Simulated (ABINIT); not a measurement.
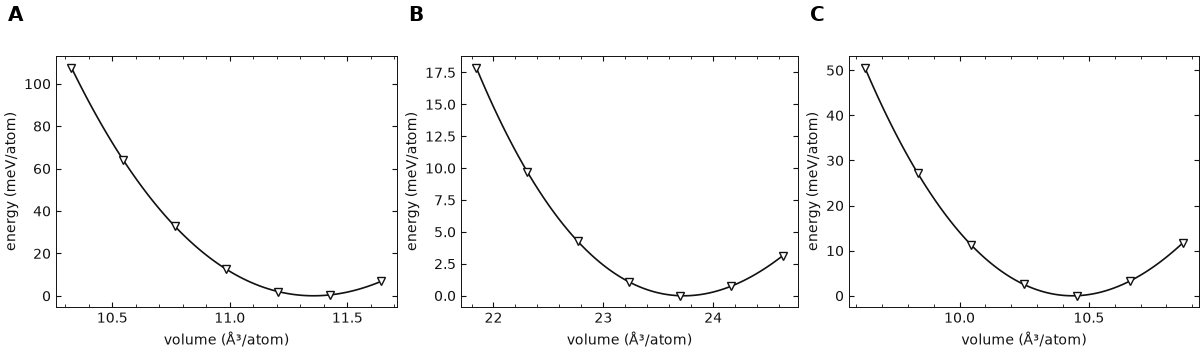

Each panel shows the energy against volume for one of these solids: Mg, P6_3/mmc (No. 194); TaC, Fm-3m (No. 225); ZrB₂, P6/mmm (No. 191).

Method: plane-wave DFT, no spin polarisation; energies at scaled volumes of the given cell, shape and fractions fixed, counted from the fit's minimum, third-order Birch-Murnaghan fit (ABINIT 10.8.3). Level: RPBE.

**Which panel belongs to which solid?**

A is TaC (energy from 0 meV/atom to 108 meV/atom, V0 11.36 Å³/atom, B0 312 GPa); B is Mg (energy from 0.00 meV/atom to 17.88 meV/atom, V0 23.73 Å³/atom, B0 31.9 GPa); C is ZrB₂ (energy from 0.03 meV/atom to 50.57 meV/atom, V0 10.44 Å³/atom, B0 230 GPa).

For Mg, limits of the calculation: pressures at fixed basis lie under the slope of the energies; the atomic fractions, and in a volume scan the shape, are frozen while scaling, which makes layered, chain and framework solids too stiff.

For TaC, limits of the calculation: pressures at fixed basis lie under the slope of the energies.

For ZrB₂, limits of the calculation: pressures at fixed basis lie under the slope of the energies; the atomic fractions, and in a volume scan the shape, are frozen while scaling, which makes layered, chain and framework solids too stiff.

Timing: 3 timed runs behind this (RPBE equation of state; inputs of 2 to 3 atoms) took 86 s to 2.1 min of wall time each, on one thread of Arm Neoverse V1 or Intel Xeon Platinum 8259CL (Skylake/Cascade Lake). Launch command: `abinit run.abi > log 2>&1`. The hosts were shared with other jobs.
